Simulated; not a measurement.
# InS: single-point calculation

System: InS (Pnnm, 8 atoms in the cell).
Method: DFT, r2SCAN, plane waves, PAW, no spin polarisation.

The structure derives from a Materials Project entry. The geometry comes from this level: r2SCAN. It belongs to a series of runs on one base structure; here: volume +6%. Figures and captions count atoms from 1; the log counts them from 0 in places.

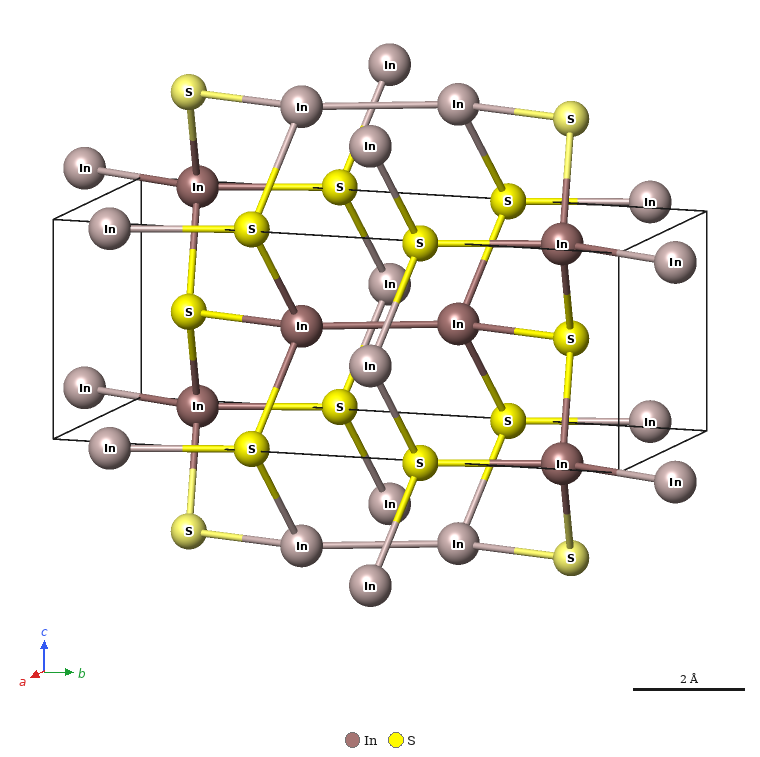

Figure 1. The structure (ball-and-stick view of the cell of the calculation, set on other vectors, seen slightly off an axis; neighbours outside the cell are drawn fainter). An atom can appear more than once, as a periodic image. Near neighbours in the periodic cell (some may lie outside the picture): In has 1 In at 2.85 Å and 3 S at 2.57 to 2.61 Å; S has 3 In at 2.57 to 2.61 Å.

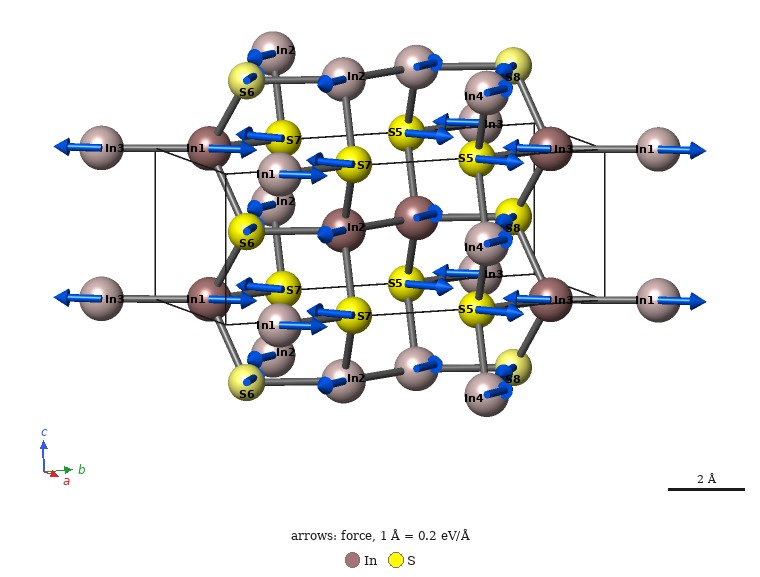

Figure 2. Forces on the atoms as blue arrows (ball-and-stick view of the cell of the calculation, set on other vectors, seen slightly off an axis; neighbours outside the cell are drawn fainter; atoms are numbered from 1 in the order of the input). The largest act on all 4 S atoms (0.29 eV/Å); all 4 In atoms (0.26 eV/Å). The geometry is not a stationary point of this energy.

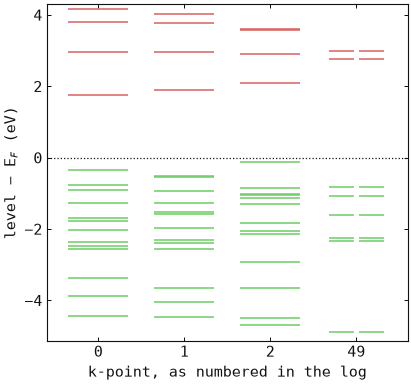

Figure 3. Kohn–Sham levels near the Fermi level (dotted) at the few k-points that the log prints; levels within 0.02 eV of each other stand side by side. Among these points the highest filled and lowest empty levels are 1.88 eV apart; the gap on the full mesh, 1.74 eV, has an edge at a point that isn't printed.

The input and output of the run follow.

The input
```yaml
crystal:
  lattice:
    - [4.0411282886, 0.0, -0.0746667372]
    - [0.0, 10.8820180671, 0.0]
    - [-3.9526601413, 0.0, 4.8618564434]
  atoms:
    - { symbol: In, position: [0.1238496922, 0.1193083652, 0.1238481411] }
    - { symbol: In, position: [0.1238496922, 0.3806916348, 0.6238481411] }
    - { symbol: In, position: [0.8761503078, 0.8806916348, 0.8761518589] }
    - { symbol: In, position: [0.8761503078, 0.6193083652, 0.3761518589] }
    - { symbol: S, position: [0.0415203774, 0.6555516998, 1.0415204937] }
    - { symbol: S, position: [0.9584796226, 0.1555516998, 0.4584795063] }
    - { symbol: S, position: [0.9584796226, 0.3444483002, -0.0415204937] }
    - { symbol: S, position: [0.0415203774, 0.8444483002, 0.5415204937] }
kpoints:
  mp_grid: { grid: [8, 2, 8] }
hamiltonian:
  xc: r2scan
scf:
  occupations: { method: fixed }
  n_extra_bands: 6
output:
  forces: true
  stress: true
  eigenvalues: true
```

Run as:
```bash
dft run input.yaml --threads 2 --pin off --max-ram 3686MiB --backend cpu --events-out ev --progress --plain --runs-dir out
```

Output
```
Warning: the atoms were moved onto the symmetric positions of the space group found under crystal.symmetry.tolerance 1.0e-5 (fractional; no operation is sought that the atoms, as they stand in a round, miss by more than twice it, and no atom is moved by as much as it), and the run uses the moved positions. Before a round's move an operation carried an atom to 1.25e-5 Å from where it should land, the largest such distance. Atom 0 (counting from 0) moved farthest, by 6.27e-6 Å; the longest move in fractions of the cell, of whichever atom, is 0.15 of the tolerance, in 1 round. To run the atoms as typed, lower crystal.symmetry.tolerance until the operations that they miss are no longer found, or set crystal.symmetry.detect: false (a key that needs symmetry detection or time reversal refuses this as the deck is read). The positions used, in the order of the run's atom list: position: [0.12384814109999998, 0.1193083652, 0.1238481411]; position: [0.12384814109999998, 0.3806916348, 0.6238481411]; position: [0.8761518589, 0.8806916348, 0.8761518589]; position: [0.8761518589, 0.6193083652, 0.3761518589]; position: [0.04152049370000001, 0.6555516998, 1.0415204937]; position: [0.9584795063, 0.1555516998, 0.4584795063]; position: [0.9584795063, 0.3444483002, -0.0415204937]; position: [0.04152049370000001, 0.8444483002, 0.5415204937]; The lattice was moved too: crystal.lattice misses the space group found at crystal.symmetry.tolerance 1.0e-5 in a digit that the deck types, which is why this is a warning: making the lattice exact moves one of its numbers by a whole unit of that number's last typed decimal, or more. The operation that it misses by the most changes a squared length by the fraction 6.95e-6. The run uses the lattice that is a stretch of the typed one, with no rotation, onto the one that keeps every operation to a double's rounding (on a very oblique basis the stretch itself rounds by more); the deck's lattice vector that moved farthest moved by 1.09e-5 Å. To run the lattice as typed, set crystal.symmetry.tolerance under 6.95e-6, the least fraction by which an operation that the lattice misses changes a squared length (the same key also sets how far an atom may lie from its image, so lowering it can lose operations that the atoms keep only within it), or set crystal.symmetry.detect: false, as for the atoms. crystal.lattice made exact, in Å and degrees: [[4.041128158768041, 1.5601877371580698e-21, -0.07467376366091169], [4.198431673774038e-21, 10.8820180671, -1.552249316643844e-22], [-3.9526683351341125, -1.5943416708285695e-21, 4.8618636236765544]]. Pasted over the deck's crystal.lattice, beside positions in fractional coordinates, it runs the same cell (given as lengths and angles, that cell in the form's own orientation, a rigid turn of the misfit's size from the one run here, for which a checkpoint.post_process_only pass over this run's state can be refused: where this run relaxes nothing, give such a pass this deck's own crystal.lattice, as typed; behind a relaxation, as crystal.lattice, the state's own cell, identity.cell in its checkpoint.json), and a matrix so pasted ends this notice, except on a very skew basis of the lattice, where the rounding of the pasted numbers themselves can read as a misfit: the cell is then moved again, and that move is told again. The lattice as run is in this notice's lattice.as_run_ang field (Run.prep()["deck_notices"] in Python, the deck_notice line of an events file, deck_notices of dft run --dry-run=json, or deck_notices in record.json in the deck's checkpoint.write directory).
scf.n_extra_bands = 6 over 38 filled bands (N_el = 76.0): the run solves 44 bands
Engine: dft, aarch64-unknown-linux-gnu
Pseudopotentials: kind: paw
Pseudopotential: In, paw, valence charge 13, recommended cutoff 500 eV (meta_gga), In.paw
Pseudopotential: S, paw, valence charge 6, recommended cutoff 500 eV (meta_gga), S.paw
Functional definition: r2SCAN
  parameter k0 = 0.174
  parameter k1 = 0.065
  parameter a1 = 4.9479
  exchange = r2scan_x(k0 = k0, k1 = k1, a1 = a1)
  correlation = r2scan_c
Crystal: 8 atoms, lattice volume = 210.592 Å³
Basis set: ecut = 500 eV, 5353 PW (Γ), exchange–correlation on 120×320×192 points (64 copies of the dense FFT grid, shifted against one another)
Bands: 44, of which v1, the nominal top of the filled ones, is band 38 counted from 1 (37 counted from 0)
Symmetry: 8 space group operations
Space group: Pnnm (ITA 58), of the structure as read, at distance tolerance 5.9e-5 Å
k-points: 50 of 128
Non-local potential: In, projectors of the file, l = 0: 2, l = 1: 2, l = 2: 2, l = 3: 2
Non-local potential: S, projectors of the file, l = 0: 2, l = 1: 2, l = 2: 2
PAW form: soft (Blöchl's): semilocal exchange-correlation on the pseudo side does not see the compensation charge
PAW frozen core: In, regenerated for the run's functional (the file was generated under x = pbe(κ = 0.804, μ = 0.2195149727645171), c = pbe(β = 0.06672455060314922))
PAW frozen core: S, regenerated for the run's functional (the file was generated under x = pbe(κ = 0.804, μ = 0.2195149727645171), c = pbe(β = 0.06672455060314922))
PAW one-centre angular grid: In, 590 points (default); XC on 289 of its mesh's 2783 points in the sphere
PAW one-centre angular grid: S, 302 points (default); XC on 160 Gauss nodes
Initial density: superposition of atomic densities (neutral atoms: chi_scale 0, normalization atom), corrected by the library's trained network
Initial wavefunctions: pseudopotential atomic-orbital guess
Functional: x = r2scan, c = r2scan; τ floored in thin density (d = 2e-4 eV/Å³)
SCF iter   1: F=—  HF=-26075.989748 eV  |F-HF|=—  |Δ(HF+E_count)|=         —  Δρ=6.97e-3  dr2=6.57e-2  dr2_τ=2.95e-2  ethr=1.77e-3  ⟨swp⟩=5.0  Hψ=7689  notcnv=0  defer=182
preconditioner: auto → Resta (q_TF=auto, 2.302 Å⁻¹)  ε∞=3.7  [insulator: Δε(μ)=1.717 eV  Ē_g=13.470 eV  n_scr=42 (ndim 8)  ℏωp=22.3 eV  f_vac=0.001  ε∞_Penn≈3.7]
SCF iter   2: F=—  HF=-26076.018936 eV  |F-HF|=—  |Δ(HF+E_count)|=   2.92e-2  Δρ=3.27e-3  dr2=1.47e-2  dr2_τ=5.35e-4  ethr=8.64e-5  ⟨swp⟩=2.6  Hψ=4591  notcnv=0  defer=200
SCF iter   3: F=—  HF=-26076.020091 eV  |F-HF|=—  |Δ(HF+E_count)|=   1.16e-3  Δρ=8.58e-4  dr2=1.15e-3  dr2_τ=5.56e-5  ethr=1.93e-5  ⟨swp⟩=3.0  Hψ=4105  notcnv=0  defer=200
SCF iter   4: F=—  HF=-26076.020367 eV  |F-HF|=—  |Δ(HF+E_count)|=   2.76e-4  Δρ=1.23e-4  dr2=3.98e-5  dr2_τ=3.03e-6  ethr=1.51e-6  ⟨swp⟩=3.0  Hψ=3955  notcnv=0  defer=200
SCF iter   5: F=—  HF=-26076.020391 eV  |F-HF|=—  |Δ(HF+E_count)|=   2.34e-5  Δρ=3.31e-5  dr2=2.21e-6  dr2_τ=1.59e-7  ethr=5.23e-8  ⟨swp⟩=3.0  Hψ=4005  notcnv=0  defer=142
SCF iter   6: F=—  HF=-26076.020393 eV  |F-HF|=—  |Δ(HF+E_count)|=   1.96e-6  Δρ=7.19e-6  dr2=1.01e-7  dr2_τ=4.80e-9  ethr=2.90e-9  ⟨swp⟩=2.0  Hψ=3906  notcnv=0  defer=144
SCF iter   7: F=-26076.020393 eV  HF=-26076.020393 eV  |F-HF|=1.02e-9  |Δ(HF+E_count)|=   6.16e-8  Δρ=1.35e-6  dr2=4.27e-9  dr2_τ=3.97e-10  ethr=1.32e-10  ⟨swp⟩=11.6  Hψ=10394  notcnv=0
SCF 1 converged in 7 iterations: F = -26076.020393 eV  dr2 = 4.27e-9
  greatest PAW one-centre occupation: 0.983 electrons in one spin orbital (limit 2), on the In atom at site 2 (counted from 0), in its partial waves of l = 2
SCF converged after 7 iterations
Free energy (F): -26076.020393 eV
Harris-Foulkes:  -26076.020393 eV  (|F-HF|=1.02e-9)
Internal energy: -26076.020393 eV  (E = F + TS)
E sigma→0 (E₀):  -26076.020393 eV
Fermi energy:    5.749380 eV
--- Per-component energies (eV) ---
  E_band       = -307.613934
  E_kinetic    = 1389.083775
  E_local      = -5782.358667  (includes V_loc(G=0)·N_el)
  E_nonlocal   = 1586.181258
  E_hartree    = 2262.466107
  E_xc         = -1165.235995
  E_vxc        = -796.518935  (∫ρ·V_xc dr)
  E_paw        = -19178.498521  (= ΣΔE_a)
  E_vpaw       = -1275.569659  (= ΣTr[D̂ρ^β])
  E_aug_tail   = 0.000034  (compensation charges beyond the density's cutoff)
  E_vtau       = 46.635310  (kinetic-family band-sum trace: ∫τ·v_τ [+ j·A + Jᵃ·Aᵃ] dr)
  E_ewald      = -5191.081501
  E_core_change = 3.423116  (= ΣΔE_core)
  E_smearing   = -0.000000  (= −TS)
  E_closure    = -0.000000  (closes the sum)
  Σ components = -26076.020393   (vs F -26076.020393, Δ=0.00e0)
--- Forces (eV/Å), atoms counted from 1 ---
  atom   1  In     0.00276011     0.21449820     0.14936931
  atom   2  In     0.00276011    -0.21449820     0.14936931
  atom   3  In    -0.00276011    -0.21449820    -0.14936931
  atom   4  In    -0.00276011     0.21449820    -0.14936931
  atom   5  S      0.00432278     0.17372331     0.23393642
  atom   6  S     -0.00432278     0.17372331    -0.23393642
  atom   7  S     -0.00432278    -0.17372331    -0.23393642
  atom   8  S      0.00432278    -0.17372331     0.23393642
  max |Σ_I F_I| component: 2.78e-17 eV/Å
--- Stress (GPa, compression-positive) ---
       -3.416717       0.000000       0.011024
        0.000000      -3.773107      -0.000000
        0.011024      -0.000000      -2.820317
  P = ⅓ Tr σ = -3.3367 GPa (-33.367 kbar)
--- Band table (eV; the first three rows and the last of 50) ---
  k-point 0: bands = ["-8.9769", "-8.9670", "-8.8217", "-8.7275", "-8.6796", "-8.6657", "-8.6596", "-8.6286", "-8.6179", "-8.6121", "-8.6041", "-8.5948", "-8.5555", "-8.5549", "-8.5506", "-8.4665", "-8.4369", "-8.4019", "-8.3438", "-8.3111", "-7.4202", "-7.1278", "-5.9961", "-5.6024", "0.0977", "1.3056", "1.8571", "2.3685", "3.2003", "3.2690", "3.3779", "3.7233", "3.9800", "4.0617", "4.4672", "4.8477", "4.9694", "5.4008", "7.4913", "8.7066", "9.5592", "9.9205", "10.1524", "10.4696"]
  k-point 1: bands = ["-8.9706", "-8.9573", "-8.8247", "-8.7259", "-8.6949", "-8.6664", "-8.6606", "-8.6293", "-8.6235", "-8.6106", "-8.6061", "-8.5986", "-8.5557", "-8.5544", "-8.5476", "-8.4756", "-8.4351", "-8.4030", "-8.3436", "-8.3119", "-7.3521", "-7.0662", "-6.0292", "-5.6608", "-0.0101", "1.2851", "1.7157", "2.1018", "3.1888", "3.3430", "3.4416", "3.7734", "4.1805", "4.2361", "4.4651", "4.8181", "5.2181", "5.2446", "7.6471", "8.7023", "9.5244", "9.7679", "10.0549", "10.2881"]
  k-point 2: bands = ["-8.9512", "-8.9310", "-8.8351", "-8.7357", "-8.7207", "-8.6680", "-8.6634", "-8.6453", "-8.6302", "-8.6115", "-8.6068", "-8.6004", "-8.5557", "-8.5536", "-8.5399", "-8.4929", "-8.4303", "-8.4061", "-8.3423", "-8.3160", "-7.1643", "-6.8952", "-6.1362", "-5.8276", "-0.1831", "1.0614", "1.2440", "2.1015", "2.8248", "3.6211", "3.6870", "3.9131", "4.4405", "4.6090", "4.6875", "4.7207", "4.9058", "5.6124", "7.8290", "8.6592", "9.3248", "9.3674", "10.3975", "10.6803"]
  k-point 49: bands = ["-8.9424", "-8.9424", "-8.8791", "-8.8791", "-8.7834", "-8.7834", "-8.6819", "-8.6819", "-8.5923", "-8.5923", "-8.5806", "-8.5806", "-8.5330", "-8.5330", "-8.4933", "-8.4933", "-8.4483", "-8.4483", "-8.2894", "-8.2894", "-6.2040", "-6.2040", "-5.9324", "-5.9324", "-0.0578", "-0.0578", "0.8625", "0.8625", "3.3998", "3.3998", "3.4941", "3.4941", "4.1268", "4.1268", "4.6778", "4.6778", "4.9347", "4.9347", "8.5163", "8.5163", "8.7336", "8.7336", "10.1153", "10.1153"]
```

Summary

```csv
quantity,value
outcome,converged
space group (tolerance 0.01 Å),Pnnm (58)
electrons treated,76
free energy,−26076.0204 eV
Fermi energy,5.749 eV
gap on the k-point mesh,1.74 eV
pressure,−3.34 GPa
largest force (length of the vector),0.291 eV/Å
hardware,"2 threads of Arm Neoverse V2, 24 GiB of memory available, shared host"
wall time,27 s (CPU time 54 s)
peak memory,1.1 GiB
```

Notes

The program warns: the structure was made exactly symmetric.
